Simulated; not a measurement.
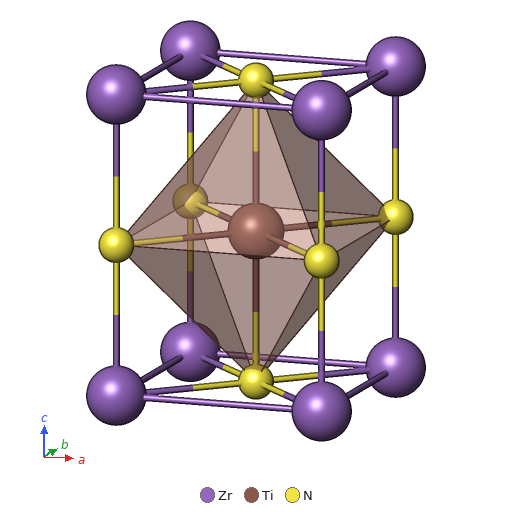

System: ZrTiN₂, space group P4/mmm (No. 123). The picture shows the conventional cell.

The given structure:
```xyz
4
Lattice="3.1587 0.0000 0.0000 0.0000 3.1587 0.0000 0.0000 0.0000 4.4597" Properties=species:S:1:pos:R:3 pbc="T T T"
Zr    0.0000    0.0000    0.0000
Ti    1.5794    1.5794    2.2298
N     1.5794    1.5794    0.0000
N     0.0000    0.0000    2.2298
```

Calculation: all-electron LAPW DFT, no spin polarisation; energies at scaled volumes of the given cell, shape and fractions fixed, counted from the fit's minimum, third-order Birch-Murnaghan fit. Level: PBEsol.

- k mesh: 8×8×6
- occupations: Fermi–Dirac
- smearing width: 0.05 eV
- potentials: all electron LAPW, scalar relativistic
- program settings: basis error eV/atom 0.001

Describe the result: the energy and pressure against volume. The volume takes the values 10.46, 10.68, 10.90, 11.12, 11.35, 11.57, 11.79 Å³/atom.

A third-order Birch–Murnaghan fit gives V0 = 10.70 Å³/atom, B0 = 276 GPa and B′ = 4.3. The energy is 4.78 meV/atom at volume 10.46 Å³/atom and 81.33 meV/atom at 11.79 Å³/atom; the lowest computed point is at volume 10.68 Å³/atom (0.02 meV/atom), and no other minimum shows. The pressure falls from 6.53 GPa at volume 10.46 Å³/atom to −21.82 GPa at 11.79 Å³/atom, and changes sign near 10.70 Å³/atom.

| volume (Å³/atom) | energy (meV/atom) | pressure (GPa) |
| --- | --- | --- |
| 10.46 | 4.78 | 6.53 |
| 10.68 | 0.02 | 0.42 |
| 10.90 | 3.30 | −5.05 |
| 11.12 | 13.78 | −9.96 |
| 11.35 | 30.71 | −14.35 |
| 11.57 | 53.43 | −18.29 |
| 11.79 | 81.33 | −21.82 |

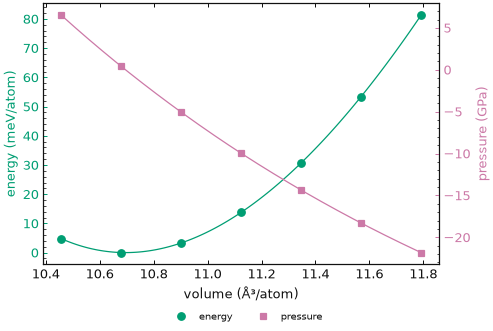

Note: shape and atomic fractions are frozen while scaling, which makes layered, chain and framework solids too stiff.

The PBEsol equation of state behind this (4 atoms in its input) took 2.3 min (wall time) on 2 threads of Arm Neoverse V2. The host was shared, and the program was a development build.
